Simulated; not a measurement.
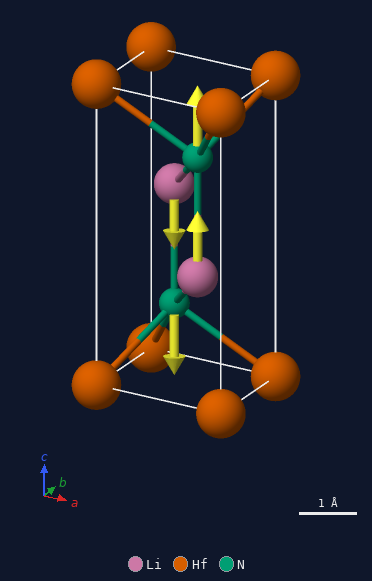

One vibrational mode of crystalline Li2HfN2 at the zone centre. The yellow arrows give the relative displacements of the atoms. Style: ball-and-stick. Shown: the cell of the calculation, slightly off an axis.

Computed with an electronic-structure code, DFT PBE, scalar-relativistic, plane waves, PAW. Set-up: plane-wave cutoff 420 eV; k-point mesh 9 × 9 × 6; occupations fixed; no spin polarisation.

Frequencies are those without the non-analytic (LO–TO) term.

**Describe the mode and give its frequency.**

This is the A₁g mode at 630 cm⁻¹, the highest optical level, Raman-active by symmetry. The Hf atoms stay at rest; all motion is along c; atoms of one kind move against one another, with no net shift of any sublattice; the kinetic energy is shared as N 75 %, Li 25 %.

The PBE phonon run behind this took 3.8 min of wall time on one thread (processor not recorded). The program was a development build.
